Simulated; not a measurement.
System: TiO₂, space group I4_1/amd (No. 141).

The given structure:
```
CELL_PARAMETERS angstrom
-1.90894 1.90894 4.88836
1.90894 -1.90894 4.88836
1.90894 1.90894 -4.88836
ATOMIC_POSITIONS crystal
Ti 0.00000 0.00000 0.00000
Ti 0.75000 0.25000 0.50000
O 0.20528 0.20528 0.00000
O 0.95528 0.45528 0.50000
O 0.54472 0.04472 0.50000
O 0.79472 0.79472 0.00000
```

Calculation: one atom of a crystal moved along a line, all else fixed, by plane-wave density functional theory with PAW datasets, free energies less that of the undisturbed cell; scalar-relativistic. Level: PBE+U, no spin polarisation.

- wave cutoff: 420 eV
- k mesh: 8×8×8
- occupations: Gaussian
- smearing width: 0.05 eV
- k shift: (0, 0, 0) (mesh steps)
- start: relaxed
- moved atom: 3
- direction: (0, −0.7724, −0.6351) (Cartesian unit vector)

What does the calculation give for the energy change against displacement? The displacement takes the values −0.30, −0.18, 0.00, 0.12, 0.24 Å.

The energy rises on both sides of the starting structure, which is therefore the lowest of these points. The energy change is 0.6175 eV/cell at displacement −0.30 Å and 0.4337 eV/cell at 0.24 Å; the lowest computed point is at displacement 0.00 Å (0.0000 eV/cell), and no other minimum shows.

```tsv
displacement (Å)	energy change (eV/cell)
-0.30	0.6175
-0.18	0.2132
0.00	0.0000
0.12	0.1022
0.24	0.4337
```

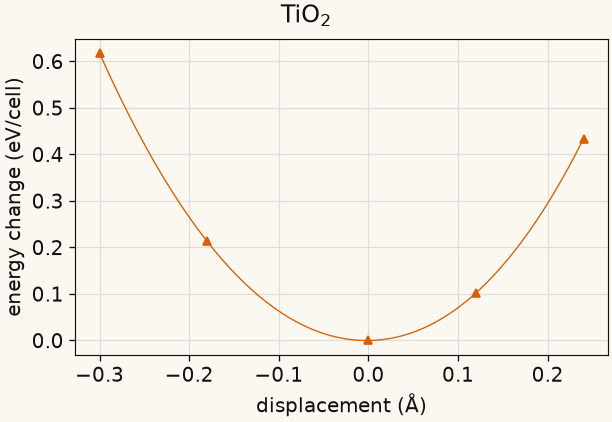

Cost: 5 of the runs behind this (PBE+U single point; inputs of 6 atoms) took 9.7 to 63 s of wall time each (median 46 s), on one thread of Arm Neoverse V2. Launch command: `dft run input.yaml --threads 1 --pin off --max-ram 2560MiB --backend cpu --events-out ev --progress --plain --runs-dir out`. The hosts were shared, so the times are rough. The program was a development build.
